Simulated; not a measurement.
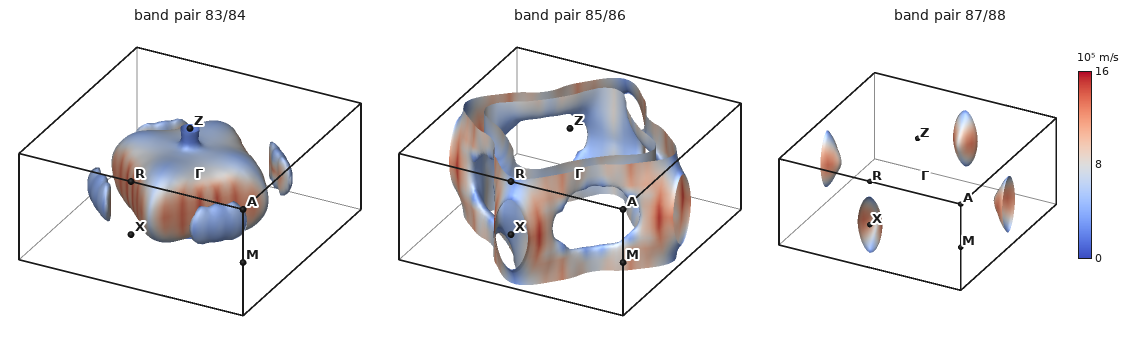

Fermi surface of ThAs2 (P4/nmm), coloured by the Fermi speed.

The calculation used DFT LDA, spin-orbit coupling, plane waves, PAW; levels and slopes on a dense k mesh at the converged density. Non-magnetic. With an inversion centre and no moment every band is doubly degenerate; a pair is shown and named once. The levels come from a k mesh of 20×20×10 points. Cell and positions as given, without relaxation (residual pressure −4 GPa).

Question: How fast are the electrons on each sheet?

Answer: Band pair 83/84: 2.9 to 13 × 10⁵ m/s over most of the sheet, 6.4 × 10⁵ m/s on average over states. Band pair 85/86: 4.1 to 12 × 10⁵ m/s over most of the sheet, 7.0 × 10⁵ m/s on average over states. Band pair 87/88: 4.5 to 13 × 10⁵ m/s over most of the sheet, 8.8 × 10⁵ m/s on average over states.

A band edge lies within 0.03 eV of the Fermi level, so pockets and density of states there aren't settled.

Cost: the run behind this (6 atoms in its input) took 46 min of wall time on 2 threads of Arm Neoverse N1, with a peak memory of 4.3 GiB. The host was shared, and the program was a development build.
